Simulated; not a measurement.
**FeCo$_{3}$: single-point calculation (part 3 of 3)**

FeCo$_{3}$ (4 atoms in the cell); DFT r2SCAN, scalar-relativistic, plane waves, PAW, spin-polarised; cutoff 600 eV, 16×16×6 k-mesh, Gaussian smearing of 0.1 eV, collinear spins. The structure derives from a Materials Project entry. It belongs to a series of runs on one base structure; here: ecut: 600 eV.

Geometry of the input (Å; fractional positions):
```
2.4660  0.0000  0.0000
0.0000  2.4660  0.0000
0.0000  0.0000  7.0635
Fe 0.0000  0.0000  0.0000
Co 0.5000  0.5000  0.7454
Co 0.0000  0.0000  0.5000
Co 0.5000  0.5000  0.2546
```

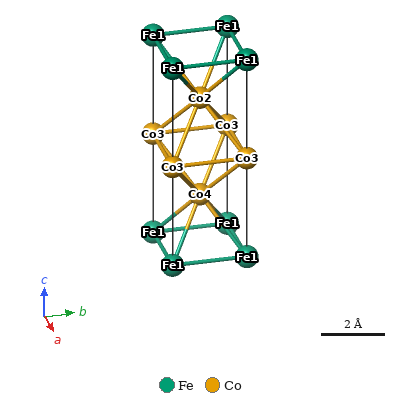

The input geometry (ball-and-stick view of the cell of the calculation, seen at an oblique angle; atoms are numbered from 1 in the order of the input). An atom can appear more than once, as a periodic image.

**What the program printed, continued**
```
  k-point 1 ↑: bands = ["-81.1753", "-81.0489", "-81.0427", "-73.0589", "-43.0703", "-42.8754", "-42.8754", "-42.8036", "-42.8036", "-42.7730", "-42.7730", "-42.7557", "-42.7101", "-37.8476", "-37.5520", "-37.5520", "9.7851", "11.8458", "13.0122", "13.1502", "13.9307", "14.6038", "15.1126", "15.8555", "15.9949", "15.9949", "16.1993", "16.6242", "16.6964", "16.6964", "16.7474", "16.7555", "17.0401", "17.2755", "17.2755", "17.3215", "17.7323", "18.2413", "18.2413", "21.0610", "29.4279", "34.9335", "34.9335", "37.2475", "38.1221", "38.1221"]
  k-point 2 ↑: bands = ["-81.1753", "-81.0490", "-81.0427", "-73.0589", "-43.0703", "-42.8753", "-42.8753", "-42.8037", "-42.8037", "-42.7729", "-42.7729", "-42.7565", "-42.7094", "-37.8476", "-37.5520", "-37.5520", "10.0606", "11.1539", "13.1542", "13.2834", "14.0155", "14.3805", "15.3595", "15.7470", "16.0778", "16.0778", "16.3121", "16.4582", "16.4582", "16.6364", "16.7752", "16.9908", "17.3633", "17.4664", "17.5761", "17.5761", "17.7200", "18.0919", "18.0919", "19.9267", "30.9596", "35.0722", "35.3616", "35.3616", "37.0113", "37.0113"]
  k-point 179 ↓: bands = ["-78.0099", "-77.9247", "-77.9247", "-68.6840", "-40.0318", "-40.0318", "-39.9015", "-39.9015", "-39.8609", "-39.8439", "-39.8439", "-39.7626", "-39.7618", "-33.5938", "-33.5938", "-33.4464", "15.4416", "15.5540", "15.7204", "15.7576", "15.7576", "15.9701", "16.2063", "16.2063", "18.6510", "18.6510", "19.0894", "19.0894", "20.6959", "20.6962", "20.7157", "20.7447", "20.8067", "21.0072", "21.7751", "22.3957", "24.5246", "24.5246", "24.5497", "24.5497", "30.5462", "30.5925", "30.9261", "31.2617", "32.1277", "32.1277"]
--- Löwdin populations: 4 sites ---
  site symbol       q [e]    m [muB]
     0     Fe     15.7526     2.8549
     1     Co     16.7551     1.8811
     2     Co     16.7596     1.9005
     3     Co     16.7551     1.8811
  spilling = 0.014590 (of n_electrons = 67.000000)
```

**File populations.tsv**
```
# site	symbol	l	j	q_up	q_dn
# orbitals = lowdin
# n_electrons = 67.000000
# spilling = 0.014590
0	Fe	0_3S	-	0.992638	0.993014
0	Fe	0_4S	-	0.464569	0.492966
0	Fe	1_3P	-	2.998593	2.998087
0	Fe	2_3D	-	4.847971	1.964797
1	Co	0_3S	-	0.993074	0.993314
1	Co	0_4S	-	0.469895	0.511769
1	Co	1_3P	-	2.998849	2.998478
1	Co	2_3D	-	4.856280	2.933480
2	Co	0_3S	-	0.993043	0.993471
2	Co	0_4S	-	0.476321	0.514962
2	Co	1_3P	-	2.998849	2.998626
2	Co	2_3D	-	4.861806	2.922490
3	Co	0_3S	-	0.993074	0.993314
3	Co	0_4S	-	0.469895	0.511769
3	Co	1_3P	-	2.998849	2.998478
3	Co	2_3D	-	4.856280	2.933480
```

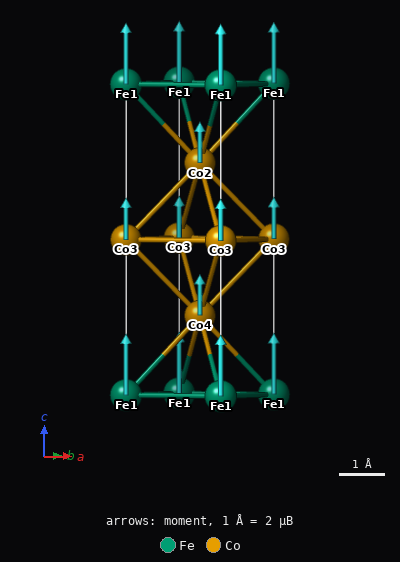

Magnetic moments of the sites as teal arrows (ball-and-stick view of the cell of the calculation, seen at an oblique angle; atoms are numbered from 1 in the order of the input); small moments hardly show. The run is collinear, so the axis drawn is arbitrary. Site moments: Fe1 (2.82 μB); Co3 (1.93 μB); Co2, Co4 (1.90 μB). They are counted near the atoms and needn't add up to the moment of the cell.

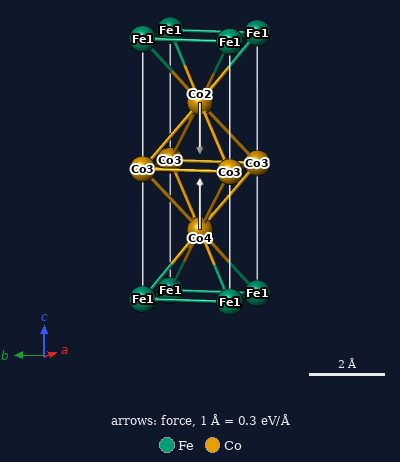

Forces on the atoms as white arrows (ball-and-stick view of the cell of the calculation, seen at an oblique angle; atoms are numbered from 1 in the order of the input). The largest act on Co2, Co4 (0.44 eV/Å). The geometry is not a stationary point of this energy.

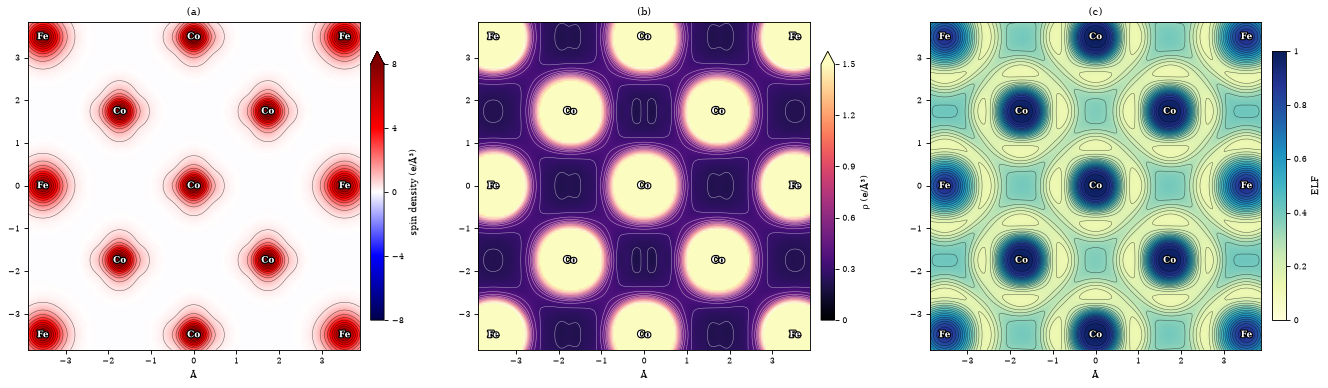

(a) spin density; (b) valence pseudo-density; (c) electron localisation function on the (110) plane of the conventional cell. Atoms in the plane: Fe and Co. Co–Co (2.46 Å): ρ is about 0.36 e/Å³ halfway; the ELF is about 0.25 at the midpoint; no shared electron pair. Fe–Co (2.50 Å): ρ is about 0.34 e/Å³ halfway; the ELF is about 0.25 at the midpoint; no shared electron pair. Away from the nuclei the density in this plane falls to 0.19 e/Å³ at its lowest. The strong features right at Fe and Co lie inside the PAW spheres (semicore, d or f shells) and say nothing about bonding. The cell of the calculation (4 atoms) carries 8.1 μB net. The fields are those of the smooth PAW valence density.

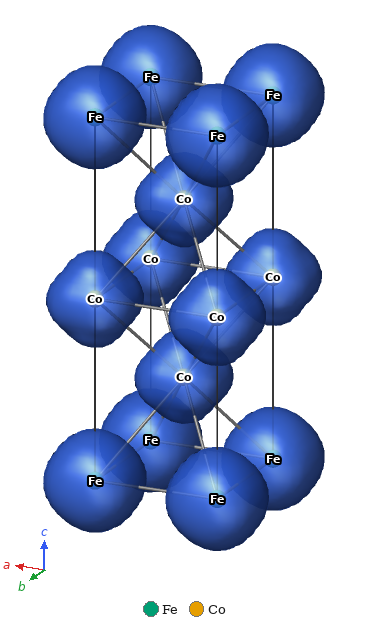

Isosurfaces of the spin density at +0.1 (blue) and −0.1 e/Å³ (red), seen at an oblique angle. Sticks mark near contacts. The outline is the cell set on symmetry axes. The cell of the calculation (4 atoms) carries 8.1 μB net. Only one sign reaches the isovalue.

**Results in brief**

| quantity | value |
| --- | --- |
| outcome | converged |
| space group (tolerance 0.01 Å) | P4/mmm (123) |
| electrons treated | 67 |
| free energy | −19880.5216 eV |
| Fermi energy | 19.414 eV |
| gap on the k-point mesh | none (metallic) |
| net moment of the cell | 8.11 μB |
| integrated absolute moment | 9.11 μB |
| pressure | 6.65 GPa |
| largest force (length of the vector) | 0.437 eV/Å |
| wall time | 6.8 min |
| peak memory | 1.4 GiB |

**Remarks**

The electronic state found may not be the lowest one. Warnings of the run: no lower state was ruled out. The cell is under a pressure of 6.6 GPa at this level, so it is not at its volume of zero pressure.
